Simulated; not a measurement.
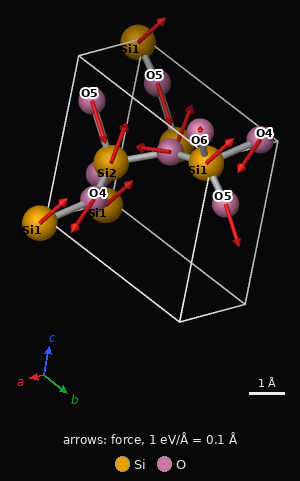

Starting geometry of solid SiO$_{2}$ (set up in P1) with the computed forces as red arrows. The picture is a ball-and-stick view of the cell of the calculation, reduced to other axes, seen slightly off an axis. Lengths and directions refer to the drawn axes.

Case: all atoms moved at random, sigma 0.1 Å for each component; relaxed back.

Theory: DFT PBEsol, scalar-relativistic, plane waves, PAW.

The input:
```yaml
crystal:
  lattice:
    - [-2.4899962735, 2.4899962735, 3.6686295534]
    - [2.4899962735, -2.4899962735, 3.6686295534]
    - [2.4899962735, 2.4899962735, -3.6686295534]
  atoms:
    - { symbol: Si, position: [-0.0317588456, -0.0432076687, -0.0185796277] }
    - { symbol: Si, position: [0.7237318321, 0.2507710831, 0.4974685564] }
    - { symbol: O, position: [0.9876676791, 0.6389407412, 0.8336012499] }
    - { symbol: O, position: [0.4056366783, 0.2177583047, 0.3854975588] }
    - { symbol: O, position: [0.8084565251, 0.1489908967, 0.1382891797] }
    - { symbol: O, position: [0.856266131, 0.0367466429, 0.6637230828] }
basis:
  ecutwfc: 420
kpoints:
  mp_grid: { grid: [6, 6, 6] }
hamiltonian:
  xc: pbesol
scf:
  occupations: { method: gaussian, width: 0.05 }
output:
  forces: true
  stress: true
  eigenvalues: true
relax:
  adjacent_minimum: "off"
  f_tol: 0.01
  max_steps: 80
  cell: { stress_tol: 0.1 }
```

Launched with:
```bash
dft run input.yaml --threads 1 --pin off --max-ram 2560MiB --backend cpu --events-out ev --progress --plain --runs-dir out
```

**Is this structure relaxed? If not, where do the atoms go?**

It isn't relaxed: the largest force vector, on Si2, is 14.85 eV/Å. The final displacements follow the starting forces only in part (cosine between the two patterns 0.68). The atom that moves furthest relative to the cell is O5 (0.26 Å roughly along [−2 −1 −3]). Largest moves by element: O 0.26 Å, Si 0.22 Å. The volume changes by +0.1 %, with a = b 4.980 → 4.983 Å (+0.1 %), c unchanged at 5.085 Å. Some distances before and after: Si2–O5 1.899 → 1.620 Å, Si1–O4 1.891 → 1.620 Å, Si2–O4 1.390 → 1.620 Å, Si1–O3 1.410 → 1.620 Å. Among the angles between lasting bonds that change: O3–Si1–O5 138.3° → 111.0°, O3–Si2–O5 95.8° → 111.0°, O5–Si1–O6 96.2° → 108.7°. The space group (tolerance 0.01 Å) goes from P1 (No. 1) to I-42d (No. 122). Over 5 accepted moves (6 points after the start) the energy falls by 4.635 eV per cell of the calculation. The largest force component goes from 12 to 0.00079 eV/Å. The pressure goes from 20.59 to 0.00 GPa. At 1 point the geometry stayed and the basis and grid were re-selected for the new cell (energy shift of 0.2 meV per cell of the calculation at most each time).

Run time: the PBEsol cell relaxation behind this (6 atoms in its input) needed 3.2 min (wall time) on one thread of Arm Neoverse V1, with a peak memory of 0.46 GiB. The host was shared, so the time is rough. The program was a development build.
